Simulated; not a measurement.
## Geometry relaxation, with input and output: MnV

MnV (2 atoms in the cell), computed with DFT LDA, scalar-relativistic, plane waves, PAW, no spin polarisation.

The structure derives from an entry of the Crystallography Open Database.

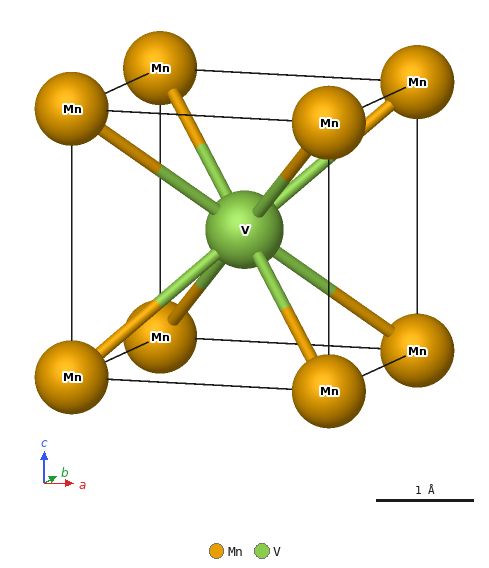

*The structure as given in the input (ball-and-stick view of the cell of the calculation, seen slightly off an axis). An atom can appear more than once, as a periodic image.*

Near neighbours in the periodic cell (some may lie outside the picture): Mn has 8 V at 2.43 Å; V has 8 Mn at 2.43 Å.

Results in brief:

- outcome: converged
- space group (tolerance 0.01 Å): Pm-3m (221)
- electrons treated: 28
- free energy: −6702.4050 eV
- Fermi energy: 20.083 eV
- gap on the k-point mesh: none (metallic)
- pressure: 0.03 GPa
- final volume: 22.20 Å³
- largest force (length of the vector) at the end: under 0.001 eV/Å
- final cell: a = 2.810 Å, b = 2.810 Å, c = 2.810 Å, α = 90.00°, β = 90.00°, γ = 90.00°
- hardware: 1 thread of Arm Neoverse V2, 24 GiB of memory available, shared host
- wall time: 7.6 s
- peak memory: 0.35 GiB

The run has no spin polarisation, so a magnetic state may lie lower.

The input:
```yaml
crystal:
  lattice:
    - [2.8100111942, 0.0, 0.0]
    - [0.0, 2.8100111942, 0.0]
    - [0.0, 0.0, 2.8100111942]
  atoms:
    - { symbol: Mn, position: [0.0, 0.0, 0.0] }
    - { symbol: V, position: [0.5, 0.5, 0.5] }
basis:
  ecutwfc: 420
kpoints:
  mp_grid: { grid: [14, 14, 14] }
hamiltonian:
  xc: lda
scf:
  occupations: { method: gaussian, width: 0.1 }
output:
  forces: true
  stress: true
  eigenvalues: true
  write_density: true
  write_potential: true
  elf: true
  volumetric_format: npy
relax:
  adjacent_minimum: "off"
  f_tol: 0.005
  max_steps: 80
  cell: { stress_tol: 0.05 }
```

Launch command:
```bash
dft run input.yaml --threads 1 --pin off --max-ram 3072MiB --backend cpu --events-out ev --progress --plain --runs-dir out
```

Log:
```
Engine: dft, aarch64-unknown-linux-gnu
Pseudopotentials: kind: paw
Pseudopotential: Mn, paw, valence charge 15, recommended cutoff 420 eV (normal), Mn.paw
Pseudopotential: V, paw, valence charge 13, recommended cutoff 420 eV (normal), V.paw
Functional definition: SPW92
  exchange = slater_x
  correlation = pw_c
Crystal: 2 atoms, lattice volume = 22.188 Å³
Basis set: ecut = 420 eV, 461 PW (Γ)
Bands: 18, of which v1, the nominal top of the filled ones, is band 14 counted from 1 (13 counted from 0)
Symmetry: 48 space group operations
Space group: Pm-3m (ITA 221), of the structure as read, at distance tolerance 2.8e-5 Å
k-points: 120 of 2744
Non-local potential: Mn, projectors of the file, l = 0: 3, l = 1: 2, l = 2: 3, l = 3: 1
Non-local potential: V, projectors of the file, l = 0: 3, l = 1: 2, l = 2: 3, l = 3: 1
PAW form: soft (Blöchl's): semilocal exchange-correlation on the pseudo side does not see the compensation charge
PAW frozen core: Mn, regenerated for the run's functional, and the local potential with it (the file was generated under x = pbe(κ = 0.804, μ = 0.2195149727645171), c = pbe(β = 0.06672455060314922))
PAW frozen core: V, regenerated for the run's functional, and the local potential with it (the file was generated under x = pbe(κ = 0.804, μ = 0.2195149727645171), c = pbe(β = 0.06672455060314922))
PAW one-centre angular grid: Mn, 590 points (default); XC on 64 Gauss nodes
PAW one-centre angular grid: V, 590 points (default); XC on 64 Gauss nodes
Initial density: superposition of atomic densities (neutral atoms: chi_scale 0, normalization atom), corrected by the library's trained network
Initial wavefunctions: pseudopotential atomic-orbital guess
Functional: x = slater, c = lda
SCF iter   1: F=—  HF=-6702.409814 eV  |F-HF|=—  |Δ(HF+E_count)|=         —  Δρ=1.39e-2  dr2=2.19e-2  ethr=1.77e-3  ⟨swp⟩=3.7  Hψ=7742  notcnv=0
preconditioner: auto → none  [metal: Δε(μ)=0.034 eV  Ē_g=3.956 eV  σ=0.100 eV  W_gap=0.19  n_scr=6 (ndim 8)  ℏωp=27.3 eV  f_vac=0.000  D(μ)=0.63/eV (n_scr^D=6)  sad-step TF]
SCF iter   2: F=—  HF=-6702.406235 eV  |F-HF|=—  |Δ(HF+E_count)|=   3.58e-3  Δρ=8.48e-3  dr2=1.46e-2  ethr=7.83e-5  ⟨swp⟩=2.5  Hψ=4191  notcnv=0  defer=4
SCF iter   3: F=—  HF=-6702.405198 eV  |F-HF|=—  |Δ(HF+E_count)|=   1.04e-3  Δρ=3.36e-3  dr2=2.18e-3  ethr=5.21e-5  ⟨swp⟩=1.1  Hψ=2165  notcnv=0  defer=4
SCF iter   4: F=—  HF=-6702.405038 eV  |F-HF|=—  |Δ(HF+E_count)|=   1.59e-4  Δρ=6.23e-4  dr2=4.14e-5  ethr=7.78e-6  ⟨swp⟩=1.9  Hψ=2319  notcnv=0  defer=4
SCF iter   5: F=—  HF=-6702.405035 eV  |F-HF|=—  |Δ(HF+E_count)|=   3.37e-6  Δρ=3.83e-5  dr2=1.54e-7  ethr=1.48e-7  ⟨swp⟩=2.6  Hψ=3552  notcnv=0  defer=4
SCF iter   6: F=-6702.405035 eV  HF=-6702.405035 eV  |F-HF|=1.02e-8  |Δ(HF+E_count)|=   6.96e-9  Δρ=8.90e-6  dr2=1.18e-8  ethr=3.57e-10  ⟨swp⟩=8.0  Hψ=13641  notcnv=0
SCF 1 converged in 6 iterations: F = -6702.405035 eV  dr2 = 1.18e-8
  greatest PAW one-centre occupation: 1.000 electrons in one spin orbital (limit 2), on the Mn atom at site 0 (counted from 0), in its partial waves of l = 0
relax step   1: F+E_penalty+E_count = -6702.40503504 eV  Δ(F+E_penalty+E_count) = +0.000e0 eV  max|allowed force component| = 1.281e-28 eV/Å  Δτ_max = 0.0000 Å  P = +0.126 GPa  Ω = 22.188 Å³  (6 SCF iters, dr2 threshold 1.00e-7 eV, accepted)
Crystal: 2 atoms, lattice volume = 22.196 Å³
Initial density: handed on by an earlier stage of this run
Initial wavefunctions: those handed on with the density
iter 1 solved again at ethr=1.88e-9 eV; its pass at ethr=3.10e-3 eV (dr2=5.27e-7 eV) is discarded
SCF iter   1: F=—  HF=-6702.405034 eV  |F-HF|=—  |Δ(HF+E_count)|=         —  Δρ=5.97e-5  dr2=5.78e-7  ethr=1.88e-9  ⟨swp⟩=2.2  Hψ=11708  notcnv=0
preconditioner: auto → none  [metal: Δε(μ)=0.024 eV  Ē_g=3.920 eV  σ=0.100 eV  W_gap=0.13  n_scr=6 (ndim 8)  ℏωp=27.3 eV  f_vac=0.000  D(μ)=0.66/eV (n_scr^D=6)]
iter 2 did not close the SCF: its close was put off for the readings that it lacked (scf_convergence_deferred on its scf_iter line)
SCF iter   2: F=-6702.405034 eV  HF=-6702.405034 eV  |F-HF|=2.14e-8  |Δ(HF+E_count)|=   1.17e-7  Δρ=1.68e-5  dr2=2.53e-8  ethr=1.88e-9  ⟨swp⟩=2.6  Hψ=3461  notcnv=0
iter 3 did not close the SCF: its close was put off for the readings that it lacked (scf_convergence_deferred on its scf_iter line)
SCF iter   3: F=-6702.405034 eV  HF=-6702.405034 eV  |F-HF|=1.43e-9  |Δ(HF+E_count)|=   5.85e-9  Δρ=5.64e-6  dr2=2.13e-9  ethr=9.04e-11  ⟨swp⟩=2.0  Hψ=3220  notcnv=0
iter 4 did not close the SCF: its close was put off for the readings that it lacked (scf_convergence_deferred on its scf_iter line)
SCF iter   4: F=-6702.405034 eV  HF=-6702.405034 eV  |F-HF|=2.54e-10  |Δ(HF+E_count)|=   2.35e-9  Δρ=2.05e-6  dr2=6.40e-10  ethr=7.62e-12  ⟨swp⟩=2.0  Hψ=3843  notcnv=0
iter 5 did not close the SCF: its close was put off for the readings that it lacked (scf_convergence_deferred on its scf_iter line)
SCF iter   5: F=-6702.405034 eV  HF=-6702.405034 eV  |F-HF|=2.73e-12  |Δ(HF+E_count)|=  1.12e-10  Δρ=1.84e-7  dr2=4.14e-12  ethr=2.29e-12  ⟨swp⟩=2.3  Hψ=2706  notcnv=0
SCF iter   6: F=-6702.405034 eV  HF=-6702.405034 eV  |F-HF|=1.82e-12  |Δ(HF+E_count)|=  1.82e-12  Δρ=1.72e-8  dr2=5.22e-14  ethr=1.00e-12  ⟨swp⟩=3.6  Hψ=8414  notcnv=0
SCF 2 converged in 6 iterations: F = -6702.405034 eV  dr2 = 5.22e-14
relax step   2: F+E_penalty+E_count = -6702.40503394 eV  Δ(F+E_penalty+E_count) = +1.102e-6 eV  max|allowed force component| = 6.607e-30 eV/Å  Δτ_max = 0.0000 Å  P = +0.028 GPa  Ω = 22.196 Å³  energy of the carried Pulay correction = -4.781e-6 eV  (6 SCF iters, accepted)
Initial wavefunctions: pseudopotential atomic-orbital guess (no wavefunctions were taken with the density)
iter 1 solved again at ethr=7.04e-10 eV; its pass at ethr=3.10e-3 eV (dr2=1.97e-7 eV) is discarded
SCF iter   1: F=—  HF=-6702.405043 eV  |F-HF|=—  |Δ(HF+E_count)|=         —  Δρ=1.06e-6  dr2=5.38e-11  ethr=7.04e-10  ⟨swp⟩=3.7  Hψ=15286  notcnv=0
SCF iter   2: F=—  HF=-6702.405043 eV  |F-HF|=—  |Δ(HF+E_count)|=  2.13e-10  Δρ=8.23e-7  dr2=6.60e-11  ethr=1.00e-12  ⟨swp⟩=2.0  Hψ=3834  notcnv=0
SCF iter   3: F=—  HF=-6702.405043 eV  |F-HF|=—  |Δ(HF+E_count)|=  1.00e-11  Δρ=6.56e-7  dr2=6.52e-11  ethr=1.00e-12  ⟨swp⟩=2.0  Hψ=2726  notcnv=0
iter 4 did not close the SCF: its close was put off for the readings that it lacked (scf_convergence_deferred on its scf_iter line)
SCF iter   4: F=-6702.405043 eV  HF=-6702.405043 eV  |F-HF|=0.00e0  |Δ(HF+E_count)|=  1.73e-11  Δρ=4.15e-8  dr2=3.30e-13  ethr=1.00e-12  ⟨swp⟩=2.1  Hψ=2669  notcnv=0
iter 5 did not close the SCF: its close was put off for the readings that it lacked (scf_convergence_deferred on its scf_iter line)
SCF iter   5: F=-6702.405043 eV  HF=-6702.405043 eV  |F-HF|=9.09e-13  |Δ(HF+E_count)|=  9.09e-13  Δρ=6.07e-9  dr2=2.77e-15  ethr=1.00e-12  ⟨swp⟩=1.0  Hψ=2160  notcnv=0
iter 6 did not close the SCF: its close was put off for the readings that it lacked (scf_convergence_deferred on its scf_iter line)
SCF iter   6: F=-6702.405043 eV  HF=-6702.405043 eV  |F-HF|=1.82e-12  |Δ(HF+E_count)|=  9.09e-13  Δρ=2.21e-9  dr2=5.72e-16  ethr=1.00e-12  ⟨swp⟩=1.0  Hψ=2160  notcnv=0
iter 7 did not close the SCF: its close was put off for the readings that it lacked (scf_convergence_deferred on its scf_iter line)
SCF iter   7: F=-6702.405043 eV  HF=-6702.405043 eV  |F-HF|=1.82e-12  |Δ(HF+E_count)|=    0.00e0  Δρ=1.23e-10  dr2=1.90e-18  ethr=1.00e-12  ⟨swp⟩=1.0  Hψ=2160  notcnv=0
SCF iter   8: F=-6702.405043 eV  HF=-6702.405043 eV  |F-HF|=9.09e-13  |Δ(HF+E_count)|=  1.82e-12  Δρ=5.72e-11  dr2=5.76e-19  ethr=1.00e-12  ⟨swp⟩=1.7  Hψ=5141  notcnv=0
SCF 3 converged in 8 iterations: F = -6702.405043 eV  dr2 = 5.76e-19
relax step   3: F+E_penalty+E_count = -6702.40504334 eV  Δ(F+E_penalty+E_count) = -9.406e-6 eV  max|allowed force component| = 3.550e-30 eV/Å  Δτ_max = 0.0000 Å  P = +0.028 GPa  Ω = 22.196 Å³  stress off target by 2.81e-2 GPa  SCF on the basis re-selected at this cell (its energy is not comparable with the rows above)  (8 SCF iters)
```

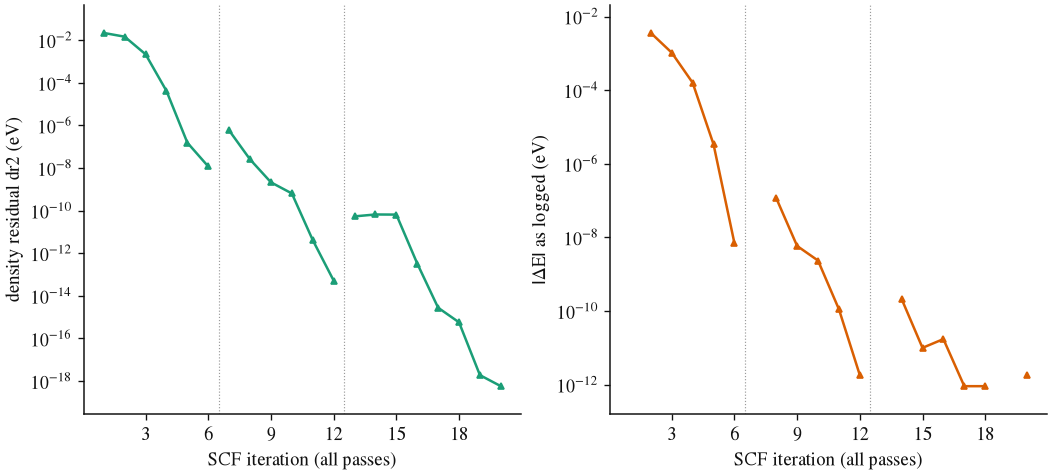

*Convergence of the self-consistent field: density residual dr2 and size of the energy change against the SCF iteration. The dotted lines part the SCF passes of the relaxation: geometry steps, rejected trials and re-solves on a re-selected basis.*

The passes take 6, 6 and 8 iterations.

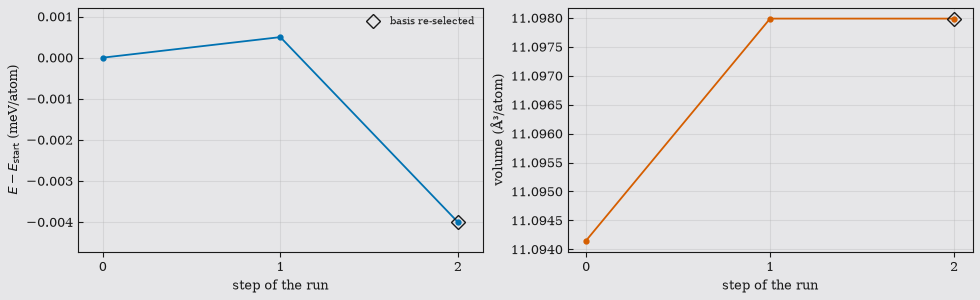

*Progress of the relaxation, step by step (the first geometry is step 0 here and step 1 in the log).*

No atom moves by more than 0.005 Å. The cell stays as it was. The space group stays Pm-3m (No. 221). Over 1 geometry step the energy rises by next to nothing (0.0 meV per atom). All forces vanish by symmetry, so only the cell relaxes. The pressure goes from 0.13 to 0.03 GPa. A last SCF at the same geometry on a re-selected plane-wave basis shifts the energy by next to nothing (0.0 meV per atom).

```
basis re-selected at this cell: Δ(F+E_penalty+E_count) = -9.406e-6 eV, ΔP = +0.000 GPa vs the last step (what re-selecting the basis moved, of the pressure what is left beyond the Pulay correction that the steps carried, after the strain that the cell walked since its last selection, with what the two solves' SCF thresholds leave and, on support functions, any second-order correction that the steps lacked; it is no measure of the basis error at this ecutwfc). This SCF's stress stands 2.81e-2 GPa from its target on what of the cell is left free (relax.cell.stress_tol is 5.00e-2 GPa) and its largest allowed force component is 3.55e-30 eV/Å (relax.f_tol is 5.00e-3 eV/Å): within both
SCF converged after 8 iterations
Free energy (F): -6702.405043 eV
Harris-Foulkes:  -6702.405043 eV  (|F-HF|=9.09e-13)
Internal energy: -6702.401763 eV  (E = F + TS)
E sigma→0 (E₀):  -6702.403403 eV
Entropy (-TS):   -0.003280 eV (-1.640 meV/atom)
Fermi energy:    20.082955 eV
--- Per-component energies (eV) ---
  E_band       = -264.124655
  E_kinetic    = 650.356875
  E_local      = -2374.463895  (includes V_loc(G=0)·N_el)
  E_nonlocal   = 198.906850
  E_hartree    = 1034.582158
  E_xc         = -246.783279
  E_vxc        = -316.122176  (∫ρ·V_xc dr)
  E_paw        = -2300.534498  (= ΣΔE_a)
  E_vpaw       = -491.966872  (= ΣTr[D̂ρ^β])
  E_aug_tail   = 0.000246  (compensation charges beyond the density's cutoff)
  E_ewald      = -3665.196324
  E_core_change = 0.730103  (= ΣΔE_core)
  E_smearing   = -0.003280  (= −TS)
  E_closure    = 0.000000  (closes the sum)
  Σ components = -6702.405043   (vs F -6702.405043, Δ=0.00e0)
--- Forces (eV/Å), atoms counted from 1 ---
  atom   1  Mn    -0.00000000    -0.00000000    -0.00000000
  atom   2  V      0.00000000    -0.00000000    -0.00000000
  max |Σ_I F_I| component: 5.52e-30 eV/Å
--- Stress (GPa, compression-positive) ---
        0.028078       0.000000       0.000000
        0.000000       0.028078       0.000000
        0.000000       0.000000       0.028078
  P = ⅓ Tr σ = 0.0281 GPa (0.281 kbar)
--- Band table (eV; the first three rows and the last of 120) ---
  k-point 0: bands = ["-58.3558", "-43.5293", "-27.4496", "-27.4496", "-27.4496", "-17.5393", "-17.5393", "-17.5393", "12.1899", "15.5120", "15.5120", "19.1277", "19.1277", "19.1277", "21.3580", "21.3580", "23.0419", "23.0419"]
  k-point 1: bands = ["-58.3551", "-43.5278", "-27.4551", "-27.4487", "-27.4487", "-17.5571", "-17.5390", "-17.5390", "12.3077", "15.5727", "15.5846", "19.1214", "19.1214", "19.1651", "21.2731", "21.3908", "22.8757", "22.8757"]
  k-point 2: bands = ["-58.3532", "-43.5237", "-27.4704", "-27.4460", "-27.4460", "-17.6067", "-17.5381", "-17.5381", "12.6529", "15.7530", "15.7878", "19.1079", "19.1079", "19.2750", "21.0243", "21.4842", "22.4445", "22.4445"]
  k-point 119: bands = ["-58.3184", "-43.4231", "-27.5445", "-27.5445", "-27.5445", "-17.8171", "-17.8171", "-17.8171", "17.7216", "17.7216", "17.7216", "17.7572", "17.7572", "17.7572", "20.9606", "20.9606", "22.7406", "22.7406"]
--- Relaxed structure (2 steps of the walk, 2 accepted, 1 SCFs on fresh bases) ---
  F+E_penalty+E_count = -6702.40504334 eV   max|allowed force component| = 3.550e-30 eV/Å   (the final SCF, on the basis selected at the relaxed cell)
  cell:  # Å, volume = 22.1960 Å³
    - [2.810334614066309, -4.012354050806741e-36, 4.012354050806741e-36]
    - [-4.012354050806741e-36, 2.810334614066309, -5.0154425635084264e-37]
    - [2.0061770254033706e-36, -5.0154425635084264e-37, 2.810334614066309]
  atoms:
    - { symbol: Mn, position: [4.283634946816336e-36, -7.139391578027226e-37, 7.139391578027226e-37] }
    - { symbol: V, position: [0.5, 0.5, 0.5] }
```

Trajectory as extended XYZ (Å, eV, eV/Å), 3 frames, from step=1 to step=3:
```
2
Lattice="2.8100 0.0000 0.0000 0.0000 2.8100 0.0000 0.0000 0.0000 2.8100" Properties=species:S:1:pos:R:3:forces:R:3 step=1 energy=-6702.40503 pressure_GPa=0.13
Mn    0.0000    0.0000    0.0000    0.0000   0.0000   0.0000
V     1.4050    1.4050    1.4050    0.0000   0.0000   0.0000
2
Lattice="2.8103 0.0000 0.0000 0.0000 2.8103 0.0000 0.0000 0.0000 2.8103" Properties=species:S:1:pos:R:3:forces:R:3 step=2 energy=-6702.40503 pressure_GPa=0.03
Mn    0.0000    0.0000    0.0000    0.0000   0.0000   0.0000
V     1.4052    1.4052    1.4052    0.0000   0.0000   0.0000
2
Lattice="2.8103 0.0000 0.0000 0.0000 2.8103 0.0000 0.0000 0.0000 2.8103" Properties=species:S:1:pos:R:3:forces:R:3 step=3 energy=-6702.40504 pressure_GPa=0.03
Mn    0.0000    0.0000    0.0000    0.0000   0.0000   0.0000
V     1.4052    1.4052    1.4052    0.0000   0.0000   0.0000
```

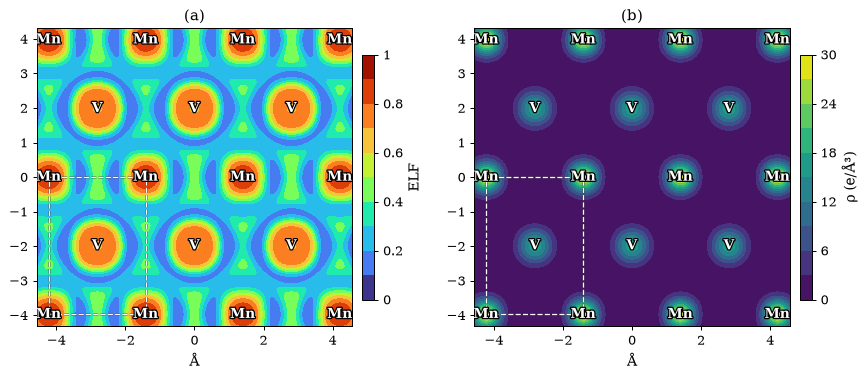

*(a) ELF; (b) valence charge density (pseudo) on the (011̄) plane of the conventional cell.*

The section cuts through Mn and V sites. Mn–V (2.43 Å): ρ at the midpoint is about 0.4 e/Å³; the ELF is about 0.25 at the midpoint (no shared electron pair). Away from the nuclei the density in this plane falls to 0.27 e/Å³ at its lowest. The strong features right at Mn and V lie inside the PAW spheres (semicore, d or f shells) and say nothing about bonding. The fields are those of the smooth PAW valence density.
